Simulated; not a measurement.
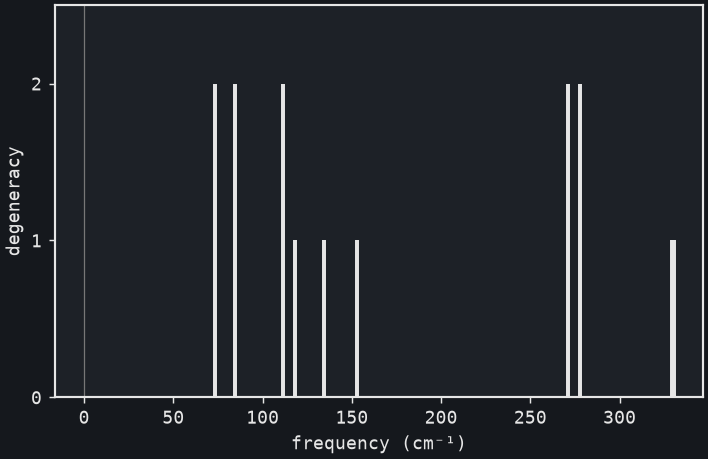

The picture above shows the zone-centre optical phonon frequencies (the three acoustic modes are left out) for Hf₂S, space group P6_3/mmc (No. 194).

The given structure:
```cif
data_structure
_symmetry_space_group_name_H-M 'P 1'
_symmetry_Int_Tables_number 1
_cell_length_a 3.3128
_cell_length_b 3.3128
_cell_length_c 11.6063
_cell_angle_alpha 90.000
_cell_angle_beta 90.000
_cell_angle_gamma 120.000
_cell_volume 110.31
loop_
_atom_site_label
_atom_site_type_symbol
_atom_site_fract_x
_atom_site_fract_y
_atom_site_fract_z
_atom_site_occupancy
Hf1 Hf 0.66667 0.33333 0.89883 1
Hf2 Hf 0.33333 0.66667 0.39883 1
Hf3 Hf 0.66667 0.33333 0.60117 1
Hf4 Hf 0.33333 0.66667 0.10117 1
S1 S 0.00000 0.00000 0.75000 1
S2 S 0.00000 0.00000 0.25000 1
```

Calculation: harmonic phonon frequencies at the zone centre with atoms at rest in the given cell, without the long-range term of polar modes, the three translations left out, imaginary frequencies are negative; plane waves with PAW datasets, Γ-centred k mesh. Level: LDA, no spin polarisation.

wave cutoff 420 eV; k mesh 12×12×4; occupations Fermi–Dirac; smearing width 0.15 eV; pressure 0 GPa; phonon method linear response.

This calculation gives: highest mode 330.4 cm⁻¹ and lowest optical mode 73.3 cm⁻¹.

Now the cell is compressed by 12.4 % in volume, to 16.10 Å³/atom, with shape and atoms relaxed (pressure 25 GPa against 0). Predict the effect.

The highest mode rises from 330.4 to 406.4 cm⁻¹ (+23 %) and the lowest optical mode rises from 73.3 to 75.5 cm⁻¹ (+3.0 %). The shift of the highest mode amounts to a Grüneisen parameter of 1.56.

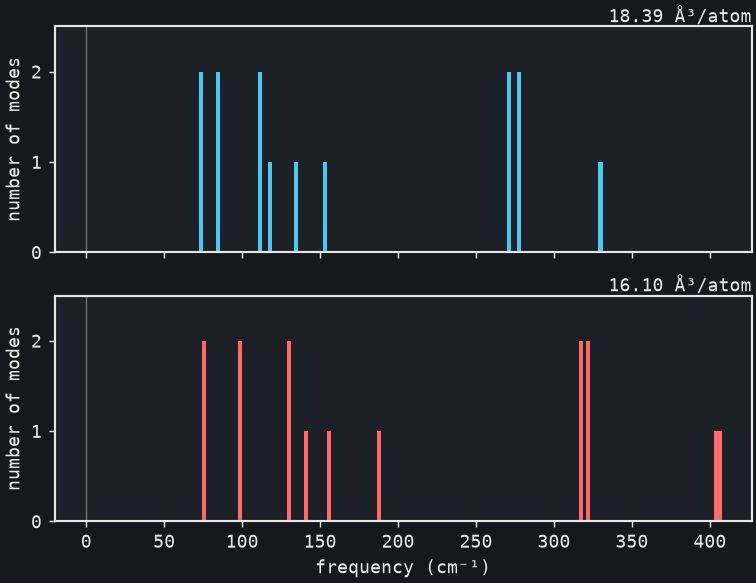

The two results together.

For both, limits of the calculation: metal sensitive to the k mesh.

Of two timed runs behind this (LDA phonon), the shorter needed 6.4 min of wall time and the longer 6.5 min, on 2 threads of Intel Xeon Platinum 8259CL (Skylake/Cascade Lake) or Intel Xeon Platinum 8375C (Ice Lake). Launch command of the longer: `dft run input.yaml --threads 2 --pin off --max-ram 6144MiB --backend cpu --events-out ev --progress --plain --runs-dir out`. The hosts were shared, so the times are rough. The program was a development build.
